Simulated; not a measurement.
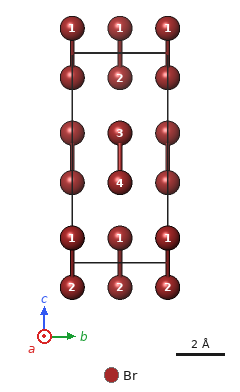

This is the input geometry for a relaxation of a crystal of Br (a generated structure, set up in C2/m). The picture is a ball-and-stick view of the conventional cell (2 times the calculation's cell), seen along the a axis. Lengths and directions refer to the drawn axes.

Case: F → Br on all its sites, cell and atoms relaxed.

These are results of DFT PBE+D3(BJ), scalar-relativistic, plane waves, PAW, not measurements.

Input file:
```yaml
crystal:
  lattice:
    - [3.6005013902, -2.0268165212, -0.2786395861]
    - [3.6005013902, 2.0268165212, -0.2786395861]
    - [-2.7049764438, 0.0, 9.145219833]
  atoms:
    - { symbol: Br, position: [0.1328601563, 0.1328601563, 0.1175256626] }
    - { symbol: Br, position: [0.8671398437, 0.8671398437, 0.8824743374] }
    - { symbol: Br, position: [0.482538123, 0.482538123, 0.6179732815] }
    - { symbol: Br, position: [0.517461877, 0.517461877, 0.3820267185] }
basis:
  ecutwfc: 420
kpoints:
  mp_grid: { grid: [8, 8, 4] }
hamiltonian:
  xc: pbe
  dispersion: d3bj
scf:
  occupations: { method: gaussian, width: 0.02 }
output:
  forces: true
  stress: true
  eigenvalues: true
relax:
  adjacent_minimum: "off"
  f_tol: 0.01
  max_steps: 60
  cell: { stress_tol: 0.1 }
```

Run as
```bash
dft run input.yaml --threads 1 --pin off --max-ram 2560MiB --backend cpu --events-out ev --progress --plain --runs-dir out
```

What does the optimiser find from here?

Answer. After 2 accepted moves (3 points after the start) the energy has fallen by 0.1 meV per atom. Largest force component: 0.013 eV/Å at the start, 0.0062 eV/Å at the end. The pressure goes from −0.03 to −0.01 GPa. At 1 point the geometry stayed and the basis and grid were re-selected for the new cell (energy shift of less than 0.05 meV per atom at most each time). No atom moves by more than 0.005 Å relative to the cell. The volume changes by −0.6 %, with a 7.223 → 7.234 Å (+0.2 %), b 4.054 → 4.022 Å (−0.8 %), c 9.537 → 9.551 Å (+0.2 %), β 110.9° → 111.1°. The space group stays C2/m (No. 12).

The PBE+D3(BJ) cell relaxation behind this (4 atoms in its input) needed 42 s of wall time on one thread of Arm Neoverse V1, with a peak memory of 0.45 GiB. The host was shared, so the time is rough. The program was a development build.
